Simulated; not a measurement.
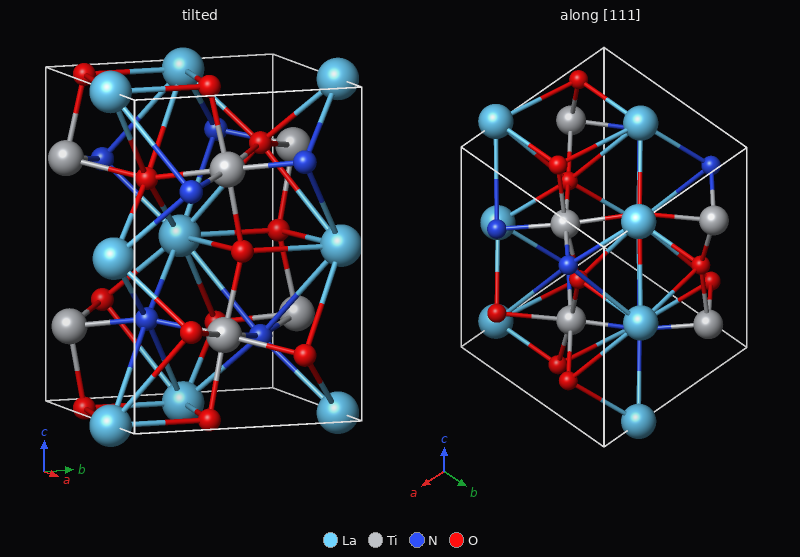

We look at a ball-and-stick model of the crystal slightly off an axis and along [111]. One conventional unit cell is framed, with atoms on its boundary repeated.

Chemical formula LaTiNO$_{2}$. The lattice is body-centred orthorhombic and the space group I2_12_12_1 (No. 24). The cell comprises 4 formula units: 4 La, 4 Ti, 4 N, 8 O. Numbers of contacts at bonding distance: La 11, Ti 6, N 6 and O 5 to 6 (mean 5.5).

Starting structure: a structure listed in the Materials Project. Earlier steps of the study may have refined or changed the cell and positions. It went into a calculation with the program.

Run time: the run behind this (10 atoms in its input) needed 3.6 min on one NVIDIA H100 GPU, with 2 threads of AMD EPYC 7R13 (Zen 3). The host was shared with other jobs. The program was a development build.
